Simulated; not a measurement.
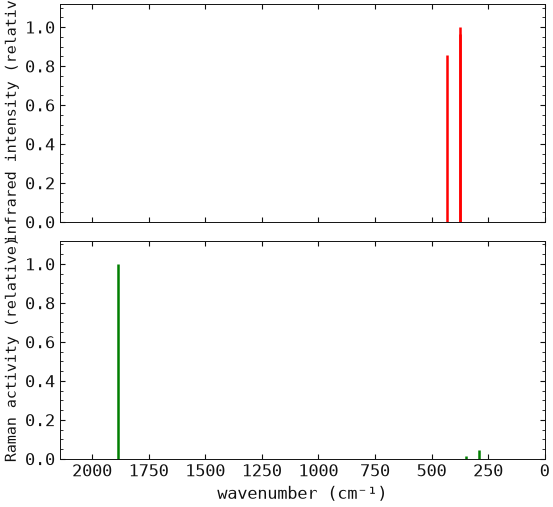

The plot gives the computed infrared and Raman spectrum of the zone-centre phonons for LiC, space group Immm (No. 71). Each panel is scaled to its strongest line. These are zero-field (TO) frequencies; inactive modes don't show.

Starting cell:
```
CELL_PARAMETERS angstrom
-1.78652 2.40256 2.65244
1.78652 -2.40256 2.65244
1.78652 2.40256 -2.65244
ATOMIC_POSITIONS crystal
Li 0.73857 0.23857 0.50000
Li 0.26143 0.76143 0.50000
C 0.13079 0.00000 0.13079
C 0.86921 0.00000 0.86921
```

Calculation: static Raman activity and infrared intensity of zone-centre phonons of an insulator with atoms at rest in the given cell, summed over the level, zero field, imaginary frequencies are negative; plane waves with PAW datasets. Level: PBEsol, no spin polarisation.

wave cutoff 420 eV; k mesh 8×8×8; occupations fixed; pressure 0 GPa.

Which are the strongest infrared lines?

The strongest infrared line is at 372.4 cm⁻¹, followed by 373.6 (97 % of it) and 430.7 (86 % of it).

Which are the strongest Raman lines?

The strongest Raman line is at 1886.1 cm⁻¹, and no other reaches 6 % of it.

The computed values:

```
frequency (cm⁻¹)  infrared ((D/Å)²/amu)  Raman (Å⁴/amu)
           289.8                      0            54.5
           312.1                      0            0.13
           345.8                      0            19.8
           372.4                   9.56               0
           373.6                   9.24               0
           412.4                      0            0.29
           430.7                   8.18               0
           468.2                      0            0.82
          1886.1                      0            1210
```

Timing: the PBEsol phonon run behind this took 23 min on one thread of Arm Neoverse V2, with a peak memory of 2.9 GiB. Command: `dft run input.yaml --threads 1 --pin off --max-ram 4096MiB --backend cpu --events-out ev --progress --plain --runs-dir out`. The host was shared, so the time is rough. The program was a development build.
